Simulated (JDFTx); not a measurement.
## Single-point calculation of SnO

- system: SnO (P1, 4 atoms in the cell)
- method: Kohn-Sham DFT of a periodic cell, PBEsol, PseudoDojo-SR-PBEsol-0.4.1-standard, no spin polarisation (JDFTx 1.7.0 (patched build))

The structure derives from a Materials Project entry. It belongs to a series of runs on one base structure; here: atoms moved at random by about 0.05 A.

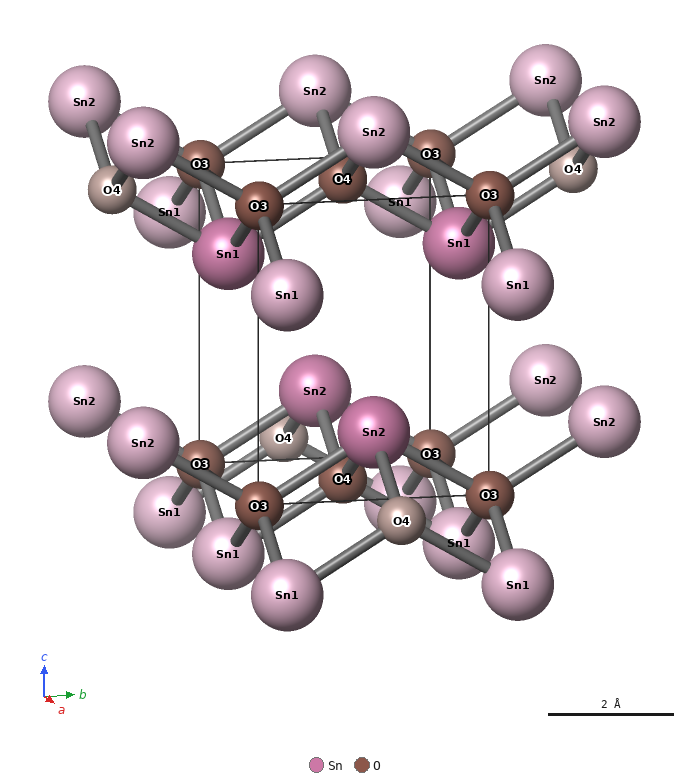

Fig. 1: The structure as given in the input (ball-and-stick view of the cell of the calculation, seen slightly off an axis; neighbours outside the cell are drawn fainter; atoms are numbered from 1 in the order of the input). An atom can appear more than once, as a periodic image. Near neighbours in the periodic cell (some may lie outside the picture): Sn has 4 O at 2.17 to 2.24 Å; O has 4 Sn at 2.17 to 2.24 Å.

## Summary

```tsv
quantity	value
outcome	converged
space group (tolerance 0.01 Å)	P1 (1)
electrons treated	40
free energy	−4555.8605 eV
Fermi energy	10.123 eV
gap on the k-point mesh	0.58 eV
pressure	2.55 GPa
largest force (length of the vector)	0.934 eV/Å
hardware	1 thread of Arm Neoverse V1, 24 GiB of memory available, shared host
wall time	22 min
peak memory	1.3 GiB
```

## Input
```
lattice \
    7.2068394886     0.0000000000     0.0000000000 \
    0.0000000000     7.2068394886     0.0000000000 \
    0.0000000000     0.0000000000     9.2349277318
coords-type Lattice
ion Sn     0.5091850000    -0.0043280000     0.7697660000 1
ion Sn     0.0031930000     0.5007510000     0.2249020000 1
ion O      0.0068460000     0.0034470000    -0.0019050000 1
ion O      0.4935640000     0.4956290000    -0.0016140000 1

ion-species pseudo/Sn.upf
ion-species pseudo/O.upf
elec-cutoff 42 336
elec-ex-corr gga-PBEsol
kpoint-folding 7 7 6
elec-smearing Fermi 0.0018374661
elec-n-bands 27
electronic-SCF nIterations 100 energyDiffThreshold 1e-09
electronic-minimize nIterations 30 energyDiffThreshold 1e-7
converge-empty-states yes
forces-output-coords Cartesian

dump-name run.$VAR
dump End Ecomponents EigStats BandEigs Kpoints Forces Stress
```

Launched with:
```bash
jdftx -c 1 -i SnO.in -o SnO.out
```

## Log
```
*************** JDFTx 1.7.0 (patched build) ***************

Input parsed successfully to the following command list (including defaults):
[... the input with its defaults ...]

---------- Setting up symmetries ----------

Found 16 point-group symmetries of the bravais lattice
Found 1 space-group symmetries with basis
Applied RMS atom displacement 0 bohrs to make symmetries exact.

---------- Initializing the Grid ----------
R =
[      7.20684            0            0  ]
[            0      7.20684            0  ]
[            0            0      9.23493  ]
unit cell volume = 479.649
G =
[   0.871836          0          0  ]
[          0   0.871836          0  ]
[          0          0   0.680372  ]
Minimum fftbox size, Smin = [  60  60  80  ]
Chosen fftbox size, S = [  60  60  80  ]

---------- Initializing tighter grid for wavefunction operations ----------
R =
[      7.20684            0            0  ]
[            0      7.20684            0  ]
[            0            0      9.23493  ]
unit cell volume = 479.649
G =
[   0.871836          0          0  ]
[          0   0.871836          0  ]
[          0          0   0.680372  ]
Minimum fftbox size, Smin = [  44  44  56  ]
Chosen fftbox size, S = [  48  48  56  ]

---------- Exchange Correlation functional ----------
Initalized PBEsol GGA exchange.
Initalized PBEsol GGA correlation.

---------- Setting up pseudopotentials ----------
Width of ionic core gaussian charges (only for fluid interactions / plotting) set to 0

Reading pseudopotential file 'pseudo/Sn.upf':
  'Sn' pseudopotential, 'PBESOL' functional
  Generated using ONCVPSP code by D. R. Hamann
  14 valence electrons, 3 orbitals, 6 projectors, 1001 radial grid points, with lMax = 2
    4D    l: 2   occupation: 10.0   eigenvalue: -0.947846
    5S    l: 0   occupation:  2.0   eigenvalue: -0.389375
    5P    l: 1   occupation:  2.0   eigenvalue: -0.136297
  Core radius for overlap checks: 2.33 bohrs.

Reading pseudopotential file 'pseudo/O.upf':
  'O' pseudopotential, 'PBESOL' functional
  Generated using ONCVPSP code by D. R. Hamann
  6 valence electrons, 2 orbitals, 5 projectors, 936 radial grid points, with lMax = 2
    2S    l: 0   occupation:  2.0   eigenvalue: -0.874950
    2P    l: 1   occupation:  4.0   eigenvalue: -0.329796
  Core radius for overlap checks: 1.39 bohrs.

Initialized 2 species with 4 total atoms.

Folded 1 k-points by 7x7x6 to 294 k-points.

---------- Setting up k-points, bands, fillings ----------
Adding inversion symmetry to k-mesh for non-inversion-symmetric unit cell.
Reduced to 148 k-points under symmetry.
Computing the number of bands and number of electrons
Calculating initial fillings.
nElectrons:  40.000000   nBands: 27   nStates: 148

----- Setting up reduced wavefunction bases (one per k-point) -----
average nbasis = 6236.942 , ideal nbasis = 6235.785

---------- Setting up ewald sum ----------
Optimum gaussian width for ewald sums = 2.478608 bohr.
Real space sum over 1089 unit cells with max indices [  5  5  4  ]
Reciprocal space sum over 2535 terms with max indices [  6  6  7  ]

---------- Allocating electronic variables ----------
Initializing wave functions:  linear combination of atomic orbitals
Note: number of bands (27) exceeds available atomic orbitals (26)
Sn pseudo-atom occupations:   s ( 2 )  p ( 2 )  d ( 10 )
O pseudo-atom occupations:   s ( 2 )  p ( 4 )
	FillingsUpdate:  mu: +0.577260236  nElectrons: 40.000000
LCAOMinimize: Iter:   0  F: -166.9623155149707827  |grad|_K:  3.974e-03  alpha:  1.000e+00
	FillingsUpdate:  mu: +0.463775621  nElectrons: 40.000000
LCAOMinimize: Iter:   1  F: -167.1994880660823810  |grad|_K:  2.282e-03  alpha:  1.641e-01  linmin: -5.239e-01  cgtest:  8.723e-01
LCAOMinimize: Encountered beta<0, resetting CG.
[... 16 lines of inner loops ...]
LCAOMinimize: Iter:   7  F: -167.2943731981785902  |grad|_K:  7.448e-07  alpha:  7.878e-01  linmin:  2.716e-04  cgtest: -9.372e-03
	FillingsUpdate:  mu: +0.411648041  nElectrons: 40.000000
LCAOMinimize: Iter:   8  F: -167.2943732141308431  |grad|_K:  5.101e-07  alpha:  5.333e-01  linmin:  2.698e-06  cgtest:  9.811e-04
LCAOMinimize: Converged (|Delta F|<1.000000e-06 for 2 iters).

-------- Electronic minimization -----------
Will mix electronic density at each iteration.
	FillingsUpdate:  mu: +0.411648041  nElectrons: 40.000000
	FillingsUpdate:  mu: +0.384446183  nElectrons: 40.000000
SCF: Cycle:  0   F: -167.394931846593153   dF: -1.006e-01   |Residual|: 2.066e-01   |deigs|: 4.973e-02
	FillingsUpdate:  mu: +0.372076432  nElectrons: 40.000000
SCF: Cycle:  1   F: -167.418569438377347   dF: -2.364e-02   |Residual|: 3.904e-02   |deigs|: 1.599e-02
	FillingsUpdate:  mu: +0.372990399  nElectrons: 40.000000
SCF: Cycle:  2   F: -167.424373409835567   dF: -5.804e-03   |Residual|: 2.679e-02   |deigs|: 5.383e-03
	FillingsUpdate:  mu: +0.372084243  nElectrons: 40.000000
SCF: Cycle:  3   F: -167.424744761147622   dF: -3.714e-04   |Residual|: 9.045e-03   |deigs|: 1.091e-03
	FillingsUpdate:  mu: +0.371961220  nElectrons: 40.000000
SCF: Cycle:  4   F: -167.424780127483899   dF: -3.537e-05   |Residual|: 1.784e-03   |deigs|: 4.706e-04
	FillingsUpdate:  mu: +0.371958367  nElectrons: 40.000000
SCF: Cycle:  5   F: -167.424783682397617   dF: -3.555e-06   |Residual|: 6.845e-04   |deigs|: 1.747e-04
	FillingsUpdate:  mu: +0.371981166  nElectrons: 40.000000
SCF: Cycle:  6   F: -167.424784158444879   dF: -4.760e-07   |Residual|: 1.851e-04   |deigs|: 7.693e-05
	FillingsUpdate:  mu: +0.371991902  nElectrons: 40.000000
SCF: Cycle:  7   F: -167.424784245810741   dF: -8.737e-08   |Residual|: 7.181e-05   |deigs|: 6.232e-05
	FillingsUpdate:  mu: +0.371996506  nElectrons: 40.000000
SCF: Cycle:  8   F: -167.424784266014484   dF: -2.020e-08   |Residual|: 3.648e-05   |deigs|: 5.472e-05
	FillingsUpdate:  mu: +0.371994948  nElectrons: 40.000000
SCF: Cycle:  9   F: -167.424784272772712   dF: -6.758e-09   |Residual|: 2.084e-05   |deigs|: 2.488e-04
	FillingsUpdate:  mu: +0.371995718  nElectrons: 40.000000
SCF: Cycle: 10   F: -167.424784274754757   dF: -1.982e-09   |Residual|: 9.484e-06   |deigs|: 8.912e-05
	FillingsUpdate:  mu: +0.371996129  nElectrons: 40.000000
SCF: Cycle: 11   F: -167.424784275362299   dF: -6.075e-10   |Residual|: 5.589e-06   |deigs|: 3.669e-05
	FillingsUpdate:  mu: +0.371996468  nElectrons: 40.000000
SCF: Cycle: 12   F: -167.424784275575007   dF: -2.127e-10   |Residual|: 1.900e-06   |deigs|: 4.234e-05
SCF: Converged (|Delta E|<1.000000e-09 for 2 iters).

Setting wave functions to eigenvectors of Hamiltonian
Converging empty states (this may take a while): |deigs|: 1.540e-04

# Stress tensor in Cartesian coordinates [Eh/a0^3]:
[ -8.40494e-05 -1.17986e-06   5.7832e-06  ]
[ -1.17986e-06 -7.99724e-05  -9.2756e-08  ]
[   5.7832e-06  -9.2756e-08 -9.63875e-05  ]

# Ionic positions in lattice coordinates:
ion Sn   0.509185000000000  -0.004328000000000   0.769766000000000 1
ion Sn   0.003193000000000   0.500751000000000   0.224902000000000 1
ion O   0.006846000000000   0.003447000000000  -0.001905000000000 1
ion O   0.493564000000000   0.495629000000000  -0.001614000000000 1

# Forces in Cartesian coordinates:
force Sn  -0.002161536093767   0.000943652213610  -0.016377154390368 1
force Sn  -0.001966998333431  -0.000023371886434   0.018055991362668 1
force O  -0.003624977452818  -0.003615140286235  -0.000546081578691 1
force O   0.007741811460218   0.002697312939250  -0.001135995165779 1

# Energy components:
   Eewald =     -115.8899184144297152
       EH =       49.9352768389230803
     Eloc =     -138.9085445060186146
      Enl =      -49.7696956384014157
      Exc =      -51.9378540939474007
 Exc_core =       22.8317497903987459
       KE =      116.3142045645308258
-------------------------------------
     Etot =     -167.4247814589444943
       TS =        0.0000028166305206
-------------------------------------
        F =     -167.4247842755750071

IonicMinimize: Iter:   0  F: -167.424784275575007  |grad|_K:  7.630e-03
IonicMinimize: None of the convergence criteria satisfied after 0 iterations.

#--- Lowdin population analysis ---
# oxidation-state Sn +0.790 +0.793
# oxidation-state O -0.730 -0.730

Dumping 'run.eigStats' ...
	eMin: -0.445431 at state 0 ( [ +0.000000 +0.000000 +0.000000 ] spin 0 )
	HOMO: +0.360814 at state 22 ( [ +0.142857 +0.000000 +0.000000 ] spin 0 )
	mu  : +0.371996
	LUMO: +0.382040 at state 124 ( [ +0.428571 +0.428571 +0.000000 ] spin 0 )
	eMax: +0.725981 at state 127 ( [ +0.428571 +0.428571 +0.500000 ] spin 0 )
	HOMO-LUMO gap: +0.021226
	Optical gap  : +0.068993 at state 1 ( [ +0.000000 +0.000000 +0.166667 ] spin 0 )
Done!
```

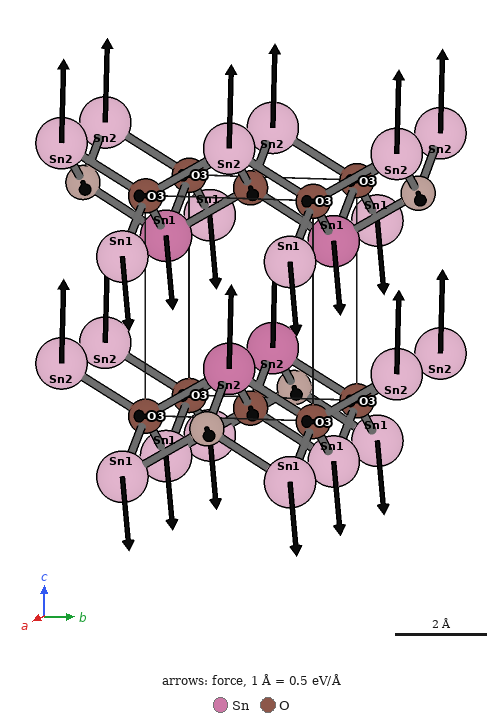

Fig. 2: Forces on the atoms as black arrows (ball-and-stick view of the cell of the calculation, seen slightly off an axis; neighbours outside the cell are drawn fainter; atoms are numbered from 1 in the order of the input). The largest act on Sn2 (0.93 eV/Å); Sn1 (0.85 eV/Å); O4 (0.43 eV/Å). The geometry is not a stationary point of this energy.
